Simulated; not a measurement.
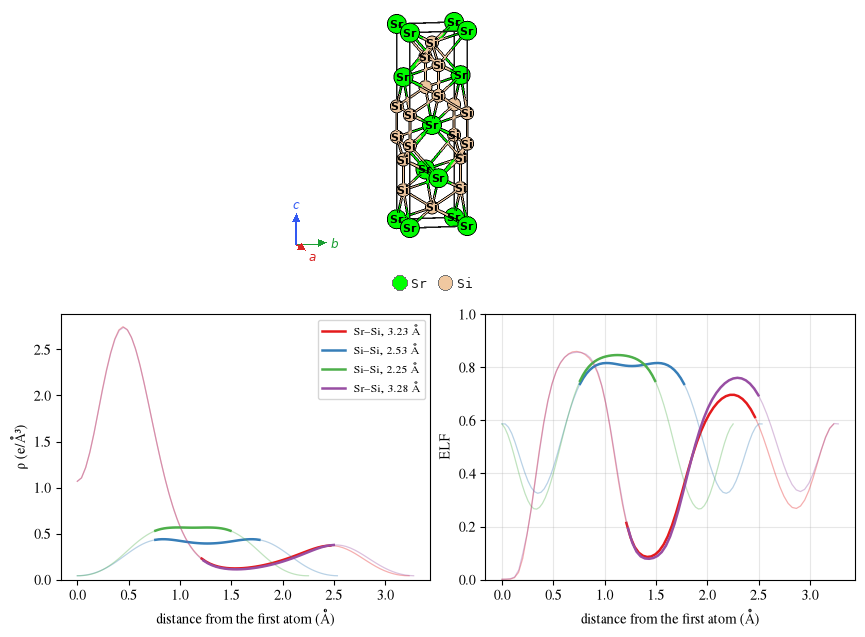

*SrSi2. Valence charge density (pseudo) and electron localisation function along straight lines between neighbouring atoms. Thin, pale parts lie inside the atomic spheres. The structure is drawn too.*

Space group I4₁/amd; changed on purpose from its base cell (shift of Si3 along [0 0 1], its symmetry partners moved alike: +0.090 A in the relaxed cell; c/a of the conventional cell at fixed volume 3.3663); not relaxed (largest force 1.1 eV/Å).

Method: DFT PBEsol, scalar-relativistic, plane waves, PAW.

Core electrons are frozen (PAW), and the valence fields are smoothed inside the atomic spheres.

> What can be read from the curves?

Sr–Si (3.23 Å): the density is about 0.12 e/Å³ at the midpoint; the ELF peaks at about 0.70 in the valence shell of Si, 1.0 Å from its nucleus, and drops to about 0.10 between the two atoms.
Si–Si (2.53 Å): ρ at the midpoint is about 0.39 e/Å³; the ELF peaks at about 0.80 between the atoms.
Si–Si (2.25 Å): ρ at the midpoint is about 0.56 e/Å³; the ELF peaks at about 0.85 between the atoms.
Sr–Si (3.28 Å): the density is about 0.12 e/Å³ at the midpoint; the ELF peaks at about 0.75 in the valence shell of Si, 1.0 Å from its nucleus, and drops to about 0.10 between the two atoms.

Run time: the PBEsol single point behind this (6 atoms in its input) took 4 s of wall time on 4 threads of AMD EPYC 9R45 (Zen 5), with a peak memory of 0.78 GiB. The command was `dft run input.yaml --threads 4 --pin off --max-ram 8192MiB --backend cpu --events-out ev --progress --plain --runs-dir out`. The host was shared, and the program was a development build.
